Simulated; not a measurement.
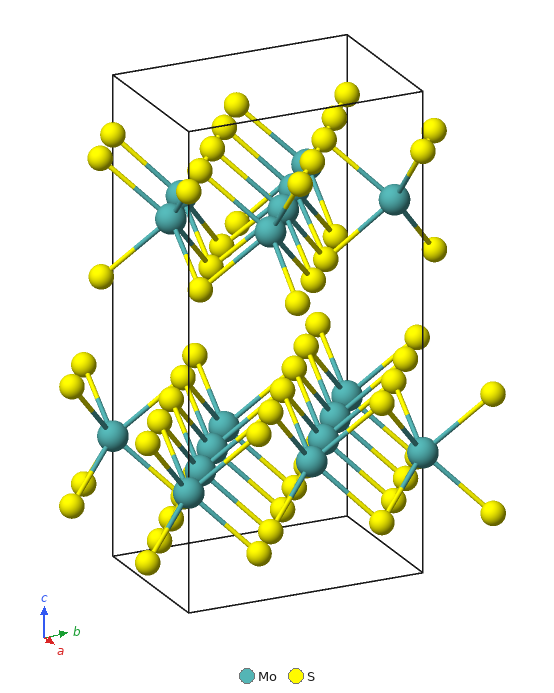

An orthographic ball-and-stick view of the structure, slightly off an axis. The simulation cell is drawn as a box. Some atoms of the next cells are drawn as well.

Cell constants: a = 8.31 Å, b = 8.31 Å, c = 12.59 Å, α = 90.00°, β = 90.00°, γ = 120.00°.

Treated as bonds: Mo–S up to 3.01 Å (cut-off distances).

The composition is Mo$_{14}$S$_{27}$.

**Describe the environment of the S atoms.**

Three Mo in a trigonal pyramidal arrangement at about 2.4 Å.

**How far does the bonding extend?**

The bonds build MoS2 and Mo7S13 layers parallel to (001).

The model was built from a structure listed in the Materials Project, repeated into a supercell with a point defect put in. The atoms were relaxed in a fixed cell with DFT PBEsol, scalar-relativistic, plane waves, PAW.

Time and hardware: the PBEsol relaxation behind this (41 atoms in its input) needed 5.2 min of wall time on 4 threads of Arm Neoverse N1, with a peak memory of 3.7 GiB. The host was shared, and the program was a development build.
